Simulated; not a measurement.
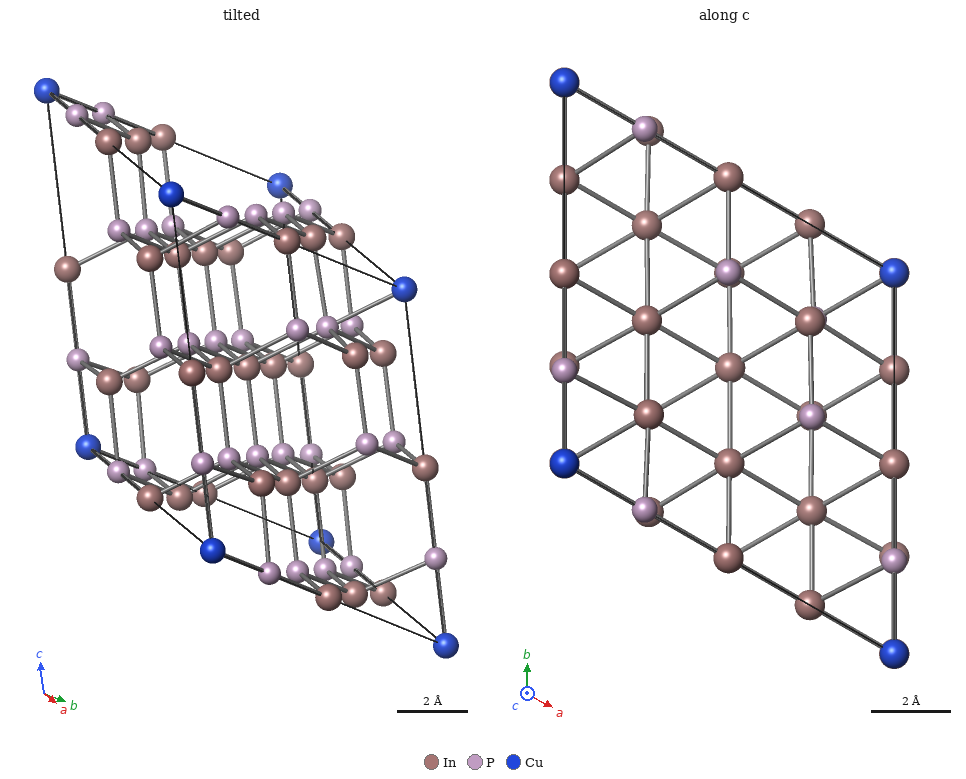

A ball-and-stick picture of a crystal structure, seen slightly off an axis and along the c axis. Lines trace the edges of the simulation cell.

Give a description of the structure.

The material is In16CuP16. The cell holds 33 atoms (16 In, 1 Cu, 16 P), Z = 1. Each In atom has four P in a tetrahedral arrangement at about 2.6 Å around it. Cu bonds to four P in a tetrahedral arrangement at about 2.5 Å. The bonds build a three-dimensional framework.

The structure was taken from a structure listed in the Materials Project, repeated into a supercell with a point defect put in. The atoms were relaxed in a fixed cell with the program, DFT PBE, scalar-relativistic, plane waves, PAW.

Run time: the PBE relaxation behind this (33 atoms in its input) took 2.4 min on 4 threads of Intel Xeon Platinum 8259CL (Skylake/Cascade Lake), with a peak memory of 3.5 GiB. The host was shared with other jobs. The program was a development build.
